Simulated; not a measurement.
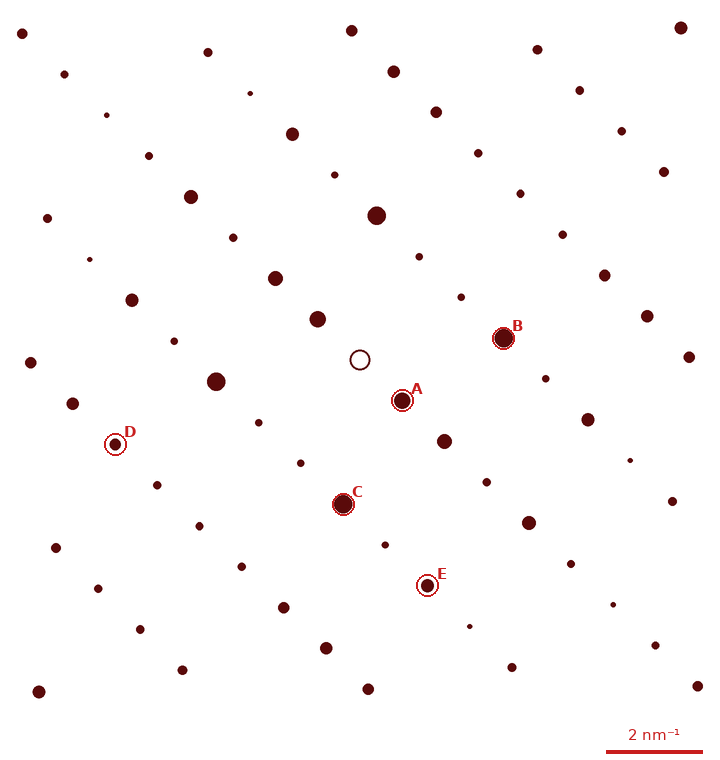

Computed electron diffraction pattern, 200 kV, single scattering only, B = 0.5 Å². The zone axis points towards the electron source and the pattern is seen from the source side.

Crystal: CsCeHgSe3, space group Cmcm (No. 63), a = 4.46 Å, b = 16.32 Å, c = 11.39 Å. Structure: the geometry relaxed with the program, DFT, PAW plane waves, pbe.

| atom | site | symmetry | x | y | z |
| --- | --- | --- | --- | --- | --- |
| Hg | 4c | m2m | 0.0000 | 0.4614 | 0.2500 |
| Ce | 4a | 2/m.. | 0.0000 | 0.0000 | 0.0000 |
| Cs | 4c | m2m | 0.5000 | 0.2463 | 0.2500 |
| Se | 8f | m.. | 0.0000 | 0.3808 | 0.0478 |
| Se | 4c | m2m | 0.0000 | 0.0633 | 0.2500 |

Spot A is indexed 0 -2 0 and spot B 1 -3 -1.

Q: What are the indices of the remaining marked spots?

A: C = 3A − B = -1 -3 1 (d = 3.299 Å). D = A − 2B = -2 4 2 (d = 1.849 Å). E = 5A − B = -1 -7 1 (d = 2.033 Å).

Q: Which zone axis is this?

A: The cross product of A and B is parallel to [101]; every spot obeys hu + kv + lw = 0.

Q: What are the spacings of A and B and the angle between them?

A: d(A) = 8.161 Å, d(B) = 3.299 Å, and the angle is 52.7°.

Run time: the run behind this (12 atoms in its input) took 4.3 min (wall time) on 2 threads of Arm Neoverse V1, with a peak memory of 1.2 GiB. The command was `dft run input.yaml --threads 2 --pin off --max-ram 2560MiB --backend cpu --events-out ev --progress --plain --runs-dir out`. The host was shared, and the program was a development build.
